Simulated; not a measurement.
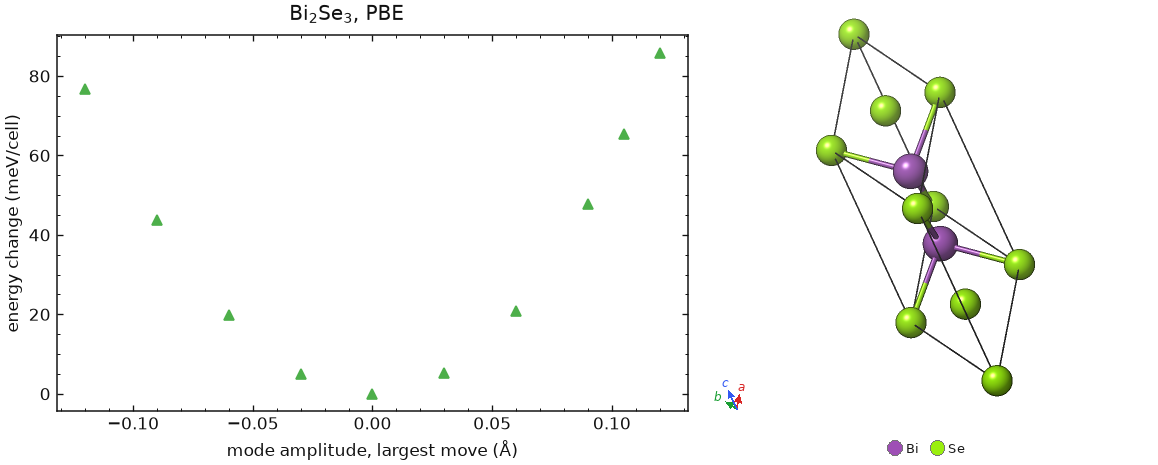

The plot gives the computed energy change against mode amplitude for Bi₂Se₃, space group R-3m (No. 166). The cell is drawn beside the plot.

Starting cell:
```xyz
5
Lattice="2.0937 1.2088 10.4340 -2.0937 1.2088 10.4340 0.0000 -2.4175 10.4340" Properties=species:S:1:pos:R:3 pbc="T T T"
Bi    0.0000    0.0000   12.3829
Bi    0.0000    0.0000   18.9192
Se    0.0000    0.0000    0.0000
Se    0.0000    0.0000    6.9187
Se    0.0000    0.0000   24.3834
```

Displacement pattern for amplitude 1 (x, y, z for each atom, in the order of the cell):
| atom | x | y | z |
| --- | --- | --- | --- |
| Bi1 | −0.20 | −0.20 | 0.00 |
| Bi2 | 0.20 | 0.20 | 0.00 |
| Se3 | 0.00 | 0.00 | 0.00 |
| Se4 | −0.71 | −0.71 | 0.00 |
| Se5 | 0.71 | 0.71 | 0.00 |

Computed with an electronic-structure code: a normal mode of the cell frozen into a crystal at growing amplitude, by plane-wave density functional theory with PAW datasets, free energies less that of the undisturbed cell, pressure positive in compression; scalar-relativistic. Level: PBE, no spin polarisation.

wave cutoff 420 eV; k mesh 6×6×6; occupations Gaussian; smearing width 0.05 eV; k shift (0, 0, 0) (mesh steps); start relaxed.

From this curve and the settings, what does the calculation give for the force along the mode, pressure and gap on the k mesh at the same points?

The force along the mode falls from 1.24 eV/Å at mode amplitude −0.120 Å to −1.47 eV/Å at 0.120 Å, and changes sign near 0.000 Å. The pressure goes from 0.243 GPa at mode amplitude −0.120 Å to 0.277 GPa at 0.120 Å, not monotonically, with a low of −0.001 GPa at 0.000 Å. The gap on the k mesh stays open and runs from 0.660 eV at mode amplitude −0.120 Å to 0.645 eV at 0.120 Å, with its largest value, 0.694 eV, at 0.000 Å.

| mode amplitude, largest move (Å) | force along the mode (eV/Å) | pressure (GPa) | gap on the k mesh (eV) |
| --- | --- | --- | --- |
| −0.120 | 1.24 | 0.243 | 0.660 |
| −0.090 | 0.95 | 0.138 | 0.668 |
| −0.060 | 0.65 | 0.062 | 0.677 |
| −0.030 | 0.33 | 0.015 | 0.686 |
| 0.000 | 0.00 | −0.001 | 0.694 |
| 0.030 | −0.35 | 0.015 | 0.683 |
| 0.060 | −0.71 | 0.066 | 0.671 |
| 0.090 | −1.08 | 0.153 | 0.658 |
| 0.105 | −1.27 | 0.210 | 0.652 |
| 0.120 | −1.47 | 0.277 | 0.645 |

Time and hardware: 10 of the runs behind this (PBE single point; inputs of 5 atoms) took 5.1 to 33 s of wall time each (median 20 s), on 2 threads of Intel Xeon 6975P-C (Granite Rapids) or virtual AMD Turin (Zen 5). Launch command: `dft run input.yaml --threads 2 --pin off --max-ram 5120MiB --backend cpu --events-out ev --progress --plain --runs-dir out`. The hosts were shared, so the times are rough. The program was a development build.
